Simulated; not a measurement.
**ZrN: density, localisation and related maps**

Input file:

```
crystal:
  lattice:
    - [0.0, 2.3, 2.3]
    - [2.3, 0.0, 2.3]
    - [2.3, 2.3, 0.0]
  atoms:
    - { symbol: Zr, position: [0.5, 0.5, 0.5] }
    - { symbol: "N", position: [0.0, 0.0, 0.0] }
scf:
  occupations: { method: methfessel_paxton, width: 0.1 }
output:
  forces: true
  stress: true
  eigenvalues: true
  write_density: true
  write_potential: true
  elf: true
  volumetric_format: npy
hamiltonian:
  xc: pbe
relax:
  f_tol: 0.002
  adjacent_minimum: "off"
  cell: { stress_tol: 0.05, p_target: 27 }
kpoints:
  mp_grid: { grid: [16, 16, 16] }
```

Command:

```sh
dft run input.yaml --threads 4 --pin off --max-ram 12288MiB --backend cpu --events-out ev --progress --plain --runs-dir out
```

Below, planes, directions and counts refer to the conventional cell (a = 4.46 Å, b = 4.46 Å, c = 4.46 Å, α = 90.00°, β = 90.00°, γ = 90.00°).

The fields are those of the relaxed geometry.

Space group Fm-3m; computed pressure about 27 GPa in this cell; computed without spin polarisation.

The calculation used an electronic-structure code, DFT PBE, scalar-relativistic, plane waves, PAW.

Core electrons are frozen (PAW), and the valence fields are smoothed inside the atomic spheres.

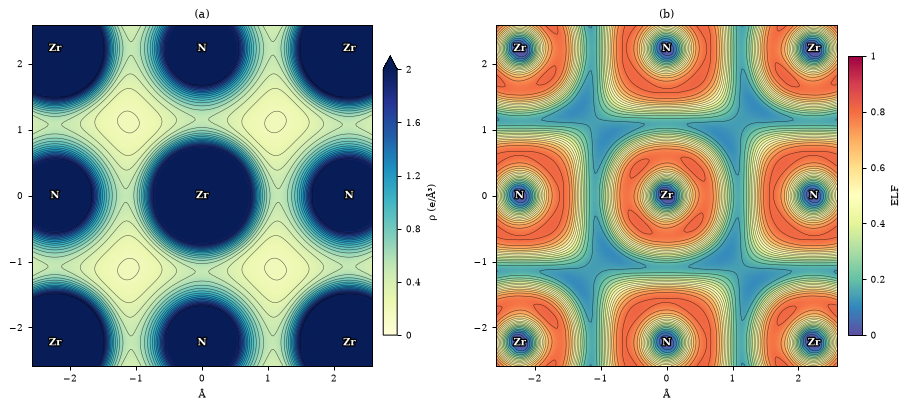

Figure 1. (a) valence pseudo-density; (b) electron localisation function on the (001) plane of the conventional cell.

**What do the fields say about this system?**

- The plane passes through Zr and N nuclei.
- Zr–N (2.23 Å): ρ at the midpoint is about 0.52 e/Å³; the ELF peaks at about 0.80 in the valence shell of N, 0.6 Å from its nucleus, and drops to about 0.15 between the two atoms: no localised pair shows between them.
- Zr–Zr (3.15 Å): ρ is about 0.19 e/Å³ halfway; the ELF is about 0.15 at the midpoint; no localised pair shows between them.
- Between the atoms the lowest density in this plane is 0.19 e/Å³.
- The features right at Zr lie inside the PAW spheres, where the map follows smoothed inner orbitals and isn't to be read closely.

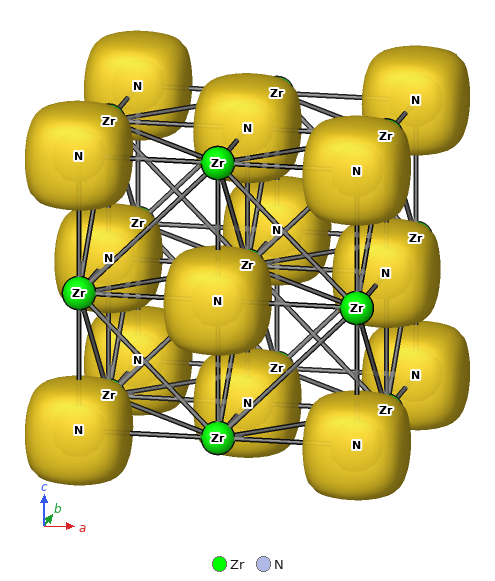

Figure 2. Isosurface of the electron localisation function at 0.65 (yellow), seen slightly off an axis. Only the valence region is drawn (cores and ρ < 0.01 e/Å³ removed). Sticks mark near contacts.

**Describe the localisation domains.**

The surface consists of four regions wrapped around N (the valence shell of each), counted in one cell of 8 atoms. Any copies at cell faces, edges or corners count once.

**Does the calculation give a band gap?**

It is gapless in this calculation (a metal or semimetal).

Cost: the PBE cell relaxation behind this (2 atoms in its input) took 5 s on 4 threads of Intel Xeon Platinum 8488C (Sapphire Rapids), with a peak memory of 0.41 GiB. The host was shared with other jobs. The program was a development build.
